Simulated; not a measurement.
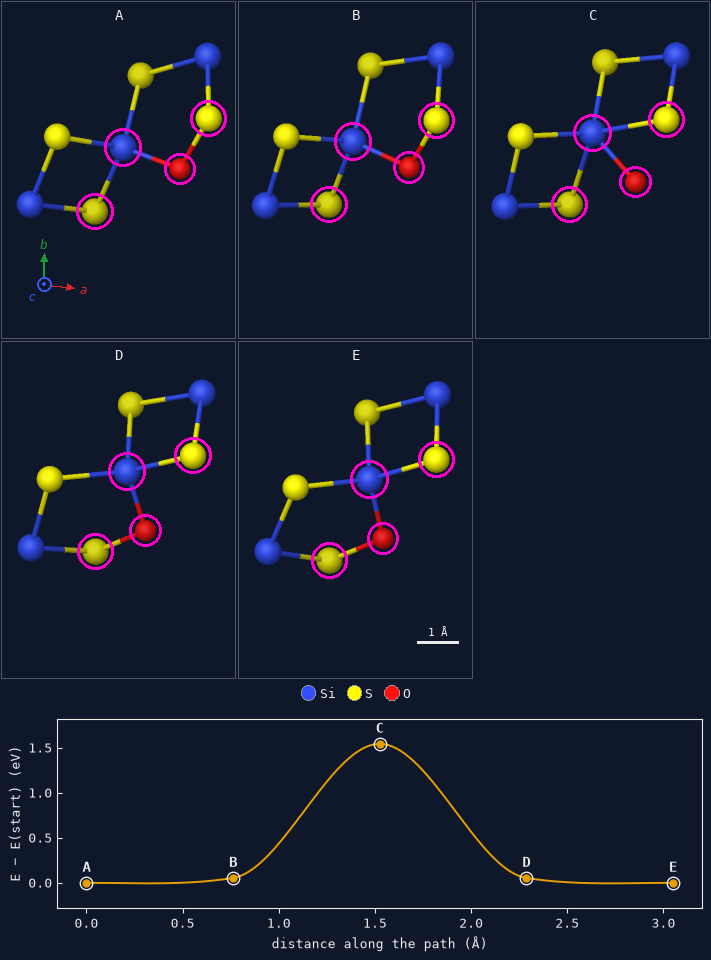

A nudged-elastic-band calculation for a defect cell of composition Si$_{8}$S$_{16}$O (25 atoms in the cell). Images are numbered from 0 (start) to 4 (end). Frames A to E are images 0, 1, 2, 3, 4. A ball-and-stick model of the atoms within 3.8 Å of the middle of the path, seen along the c axis. The atoms that move most are ringed. Bonds to atoms that aren't drawn are left out.

Level of theory: DFT PBE, scalar-relativistic, plane waves, PAW. Set-up: plane-wave cutoff 420 eV; k-point mesh 2 × 2 × 2; Gaussian smearing 0.02 eV; 3 movable images; climbing image.

Question: Describe the mechanism and the energy profile.

Answer: The barrier is about 1.54 eV in both directions, with image 2 at the top; the ends have the same energy. The O atom travels furthest, 1.57 Å from end to end, along [−1 −1 −1], on a path that bends up to 0.15 Å away from the straight line. At the highest image its nearest neighbour (Si) is 1.62 Å away, against 1.67 Å at the start, and the surrounding atoms stand up to 0.35 Å off the mean of their end positions. Breaking: O–S (1.70 → 3.06 Å), S–Si (2.12 → 2.78 Å). Forming: O–S (3.06 → 1.70 Å), S–Si (2.78 → 2.12 Å). The band converged in 13 iterations. The largest component of the band force went from 24 to 0.027 eV/Å. The climbing image converged on the top of the path. Its curvatures weren't checked.

Limits of the set-up: the periodic images lie only 8.5 Å apart, so the values are limited by the cell's size.

Cost: 9.1 min on 4 threads of Arm Neoverse V1 (shared host), peak memory 2.5 GiB.
